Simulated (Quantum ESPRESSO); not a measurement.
# Ge: relaxation of cell and atoms (part 2 of 2)

Ge (Cmmm, 1 atom in the cell); Kohn-Sham DFT of a periodic cell, rev-vdW-DF2, PseudoDojo 0.4.1 SR PBE standard, no spin polarisation (Quantum ESPRESSO 7.5); cutoff 1061.24 eV, 11×11×10 k-mesh, fermi-dirac of 0.05 eV. The structure derives from a Materials Project entry.

Geometry of the input (Å; fractional positions):
```
1.3971  -2.6005  0.0000
1.3971  2.6005  0.0000
0.0000  0.0000  2.6982
Ge 0.5000  0.5000  0.0000
```

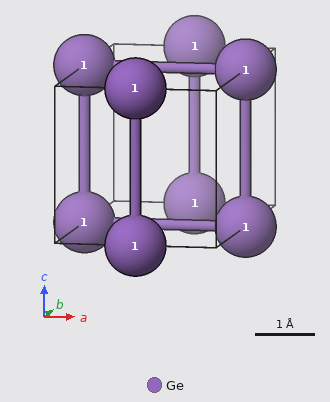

The structure as given in the input (ball-and-stick view of the cell 2 times as large as that of the calculation, set on its symmetry axes, seen slightly off an axis; atoms are numbered from 1 in the order of the input).

Log, continued
```
[... 44 further cycles ...]
     iteration #  4     ecut=    78.00 Ry     beta= 0.50
     Davidson diagonalization with overlap
     ethr =  1.11E-13,  avg # of iterations =  2.5

     End of self-consistent calculation

     Number of k-points >= 100: set verbosity='high' to print the bands.

     the Fermi energy is    11.7086 ev

!    total energy              =    -178.45799854 Ry
     estimated scf accuracy    <          4.7E-13 Ry
     smearing contrib. (-TS)   =      -0.00031582 Ry
     internal energy E=F+TS    =    -178.45768272 Ry

     The total energy is F=E-TS. E is the sum of the following terms:
     one-electron contribution =     -69.85015997 Ry
     hartree contribution      =      45.65992940 Ry
     xc contribution           =     -43.41494682 Ry
     ewald contribution        =    -110.85250533 Ry

     convergence has been achieved in   4 iterations

     Forces acting on atoms (cartesian axes, Ry/au):

     atom    1 type  1   force =     0.00000000    0.00000000    0.00000000

     Total force =     0.000000     Total SCF correction =     0.000000

     Computing stress (Cartesian axis) and pressure

          total   stress  (Ry/bohr**3)                   (kbar)     P=       -0.08
  -0.00000000  -0.00000000   0.00000000           -0.00       -0.00        0.00
  -0.00000000  -0.00000061   0.00000000           -0.00       -0.09        0.00
   0.00000000   0.00000000  -0.00000104            0.00        0.00       -0.15

     Energy error            =      1.8E-07 Ry
     Gradient error          =      0.0E+00 Ry/Bohr
     Cell gradient error     =      1.5E-01 kbar

     bfgs converged in  10 scf cycles and   9 bfgs steps
     (criteria: energy <  1.0E-05 Ry, force <  4.0E-04 Ry/Bohr, cell <  3.0E-01 kbar)

     End of BFGS Geometry Optimization

     Final enthalpy           =    -178.4579985399 Ry

     File ./tmp/pwscf.bfgs deleted, as requested
Begin final coordinates
     new unit-cell volume =    129.35558 a.u.^3 (    19.16852 Ang^3 )
     density =      6.29182 g/cm^3

CELL_PARAMETERS (bohr)
   2.679999726  -4.725102802   0.000000000
   2.679999726   4.725102802   0.000000000
   0.000000000   0.000000000   5.107509403

ATOMIC_POSITIONS (bohr)
Ge               2.6799997261        0.0000000000        0.0000000000
End final coordinates

     Final scf calculation at the relaxed structure.
     The G-vectors are recalculated for the final unit cell
     Results may differ from those at the preceding step.

     G-vector sticks info
     --------------------
     sticks:   dense  smooth     PW     G-vecs:    dense   smooth      PW
     Sum         633     633    203                12013    12013    2203

     Using Slab Decomposition

     bravais-lattice index     =            0
     lattice parameter (alat)  =       5.5786  a.u.
     unit-cell volume          =     129.3556 (a.u.)^3
     number of atoms/cell      =            1
     number of atomic types    =            1
     number of electrons       =        14.00
     number of Kohn-Sham states=           13
     kinetic-energy cutoff     =      78.0000  Ry
     charge density cutoff     =     312.0000  Ry
     scf convergence threshold =      2.0E-12
     mixing beta               =       0.5000
     number of iterations used =            8  plain     mixing
     press convergence thresh. =      3.0E-01
     Exchange-correlation= VDW-DF2-B86R
                           (   1   4  26   0   2   0   0)

     celldm(1)=   5.578601  celldm(2)=   0.000000  celldm(3)=   0.000000
     celldm(4)=   0.000000  celldm(5)=   0.000000  celldm(6)=   0.000000

     crystal axes: (cart. coord. in units of alat)
               a(1) = (   0.480407  -0.847005   0.000000 )
               a(2) = (   0.480407   0.847005   0.000000 )
               a(3) = (   0.000000   0.000000   0.915554 )

     reciprocal axes: (cart. coord. in units 2 pi/alat)
               b(1) = (  1.040784 -0.590315  0.000000 )
               b(2) = (  1.040784  0.590315 -0.000000 )
               b(3) = ( -0.000000  0.000000  1.092235 )

     PseudoPot. # 1 for Ge read from file:
     Ge.upf
     Pseudo is Norm-conserving + core correction, Zval = 14.0
     Generated using ONCVPSP code by D. R. Hamann
     Using radial grid of 1560 points,  6 beta functions with:
                l(1) =   0
                l(2) =   0
                l(3) =   1
                l(4) =   1
                l(5) =   2
                l(6) =   2

     atomic species   valence    mass     pseudopotential
     Ge               14.00    72.63000     Ge( 1.00)

      8 Sym. Ops., with inversion, found

   Cartesian axes

     site n.     atom                  positions (alat units)
         1        Ge     tau(   1) = (   0.4804071   0.0000000   0.0000000  )

     number of k points=   216  Fermi-Dirac smearing, width (Ry)=  0.0037

     Number of k-points >= 100: set verbosity='high' to print them.

     Dense  grid:    12013 G-vectors     FFT dimensions: (  32,  32,  30)

     Initial potential from superposition of free atoms

     starting charge      13.9992, renormalised to      14.0000
     Starting wfcs are    9 randomized atomic wfcs +    4 random wfcs

     Self-consistent Calculation

     iteration #  1     ecut=    78.00 Ry     beta= 0.50
     Davidson diagonalization with overlap
     c_bands:  1 eigenvalues not converged
     c_bands:  1 eigenvalues not converged
     c_bands:  1 eigenvalues not converged
     c_bands:  1 eigenvalues not converged
     c_bands:  1 eigenvalues not converged
     c_bands:  1 eigenvalues not converged
     c_bands:  1 eigenvalues not converged
     c_bands:  1 eigenvalues not converged
     c_bands:  1 eigenvalues not converged
     c_bands:  1 eigenvalues not converged
     c_bands:  1 eigenvalues not converged
     c_bands:  1 eigenvalues not converged
     c_bands:  1 eigenvalues not converged
     c_bands:  1 eigenvalues not converged
     c_bands:  2 eigenvalues not converged
     c_bands:  1 eigenvalues not converged
     c_bands:  1 eigenvalues not converged
     c_bands:  1 eigenvalues not converged
     c_bands:  1 eigenvalues not converged
     ethr =  1.00E-06,  avg # of iterations = 14.9

     total energy              =    -178.45732855 Ry
     estimated scf accuracy    <       0.00591213 Ry

     iteration #  2     ecut=    78.00 Ry     beta= 0.50
     Davidson diagonalization with overlap
     ethr =  4.22E-05,  avg # of iterations =  1.8

     total energy              =    -178.45789085 Ry
     estimated scf accuracy    <       0.00060291 Ry

     iteration #  3     ecut=    78.00 Ry     beta= 0.50
     Davidson diagonalization with overlap
     ethr =  4.31E-06,  avg # of iterations =  2.1

     total energy              =    -178.45799654 Ry
     estimated scf accuracy    <       0.00005954 Ry

     iteration #  4     ecut=    78.00 Ry     beta= 0.50
     Davidson diagonalization with overlap
     ethr =  4.25E-07,  avg # of iterations =  1.1

     total energy              =    -178.45799927 Ry
     estimated scf accuracy    <       0.00000146 Ry

     iteration #  5     ecut=    78.00 Ry     beta= 0.50
     Davidson diagonalization with overlap
     ethr =  1.04E-08,  avg # of iterations =  2.0

     total energy              =    -178.45799971 Ry
     estimated scf accuracy    <       0.00000003 Ry

     iteration #  6     ecut=    78.00 Ry     beta= 0.50
     Davidson diagonalization with overlap
     ethr =  2.40E-10,  avg # of iterations =  2.0

     total energy              =    -178.45799972 Ry
     estimated scf accuracy    <          1.3E-09 Ry

     iteration #  7     ecut=    78.00 Ry     beta= 0.50
     Davidson diagonalization with overlap
     ethr =  9.07E-12,  avg # of iterations =  2.1

     total energy              =    -178.45799972 Ry
     estimated scf accuracy    <          2.2E-10 Ry

     iteration #  8     ecut=    78.00 Ry     beta= 0.50
     Davidson diagonalization with overlap
     ethr =  1.57E-12,  avg # of iterations =  2.0

     total energy              =    -178.45799972 Ry
     estimated scf accuracy    <          6.3E-12 Ry

     iteration #  9     ecut=    78.00 Ry     beta= 0.50
     Davidson diagonalization with overlap
     ethr =  1.00E-13,  avg # of iterations =  2.0

     End of self-consistent calculation

     Number of k-points >= 100: set verbosity='high' to print the bands.

     the Fermi energy is    11.7086 ev

!    total energy              =    -178.45799972 Ry
     estimated scf accuracy    <          2.0E-13 Ry
     smearing contrib. (-TS)   =      -0.00031582 Ry
     internal energy E=F+TS    =    -178.45768390 Ry

     The total energy is F=E-TS. E is the sum of the following terms:
     one-electron contribution =     -69.85017347 Ry
     hartree contribution      =      45.65994495 Ry
     xc contribution           =     -43.41495005 Ry
     ewald contribution        =    -110.85250533 Ry

     convergence has been achieved in   9 iterations

     Forces acting on atoms (cartesian axes, Ry/au):

     atom    1 type  1   force =     0.00000000    0.00000000    0.00000000

     Total force =     0.000000     Total SCF correction =     0.000000

     Computing stress (Cartesian axis) and pressure

          total   stress  (Ry/bohr**3)                   (kbar)     P=       -0.07
   0.00000229  -0.00000000   0.00000000            0.34       -0.00        0.00
  -0.00000000  -0.00000270   0.00000000           -0.00       -0.40        0.00
   0.00000000   0.00000000  -0.00000109            0.00        0.00       -0.16

=------------------------------------------------------------------------------=
   JOB DONE.
=------------------------------------------------------------------------------=
```

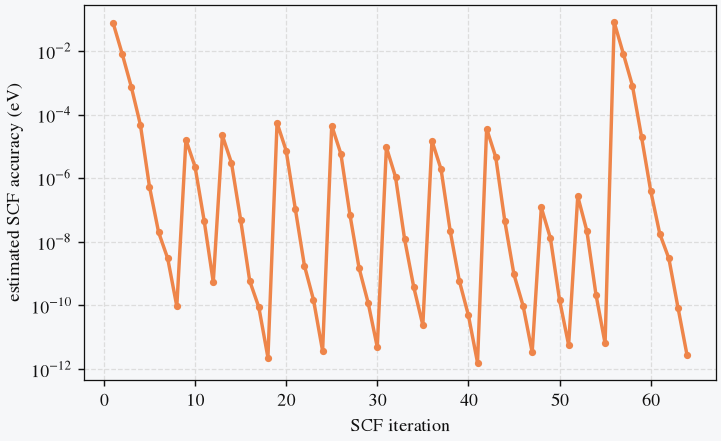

Convergence of the self-consistent field: estimated SCF accuracy against the iteration. The field takes 64 iterations in all.

Results in brief

| quantity | value |
| --- | --- |
| outcome | converged |
| space group (tolerance 0.01 Å) | Cmmm (65) |
| electrons treated | 14 |
| free energy | −2428.0448 eV |
| Fermi energy | 11.709 eV |
| gap on the k-point mesh | none (metallic) |
| pressure | −0.01 GPa |
| final volume | 19.17 Å³ |
| largest force (length of the vector) at the end | under 0.001 eV/Å |
| final cell | a = 2.875 Å, b = 2.875 Å, c = 2.703 Å, α = 90.00°, β = 90.00°, γ = 120.88° |
| wall time | 5.4 min |
| peak memory | 0.12 GiB |

Remarks

Further notes kept with the run: potentials made for another functional. Points of doubt noted for this run: potentials made for another functional.

Hardware used: one thread of Arm Neoverse V2. The host was shared with other jobs.
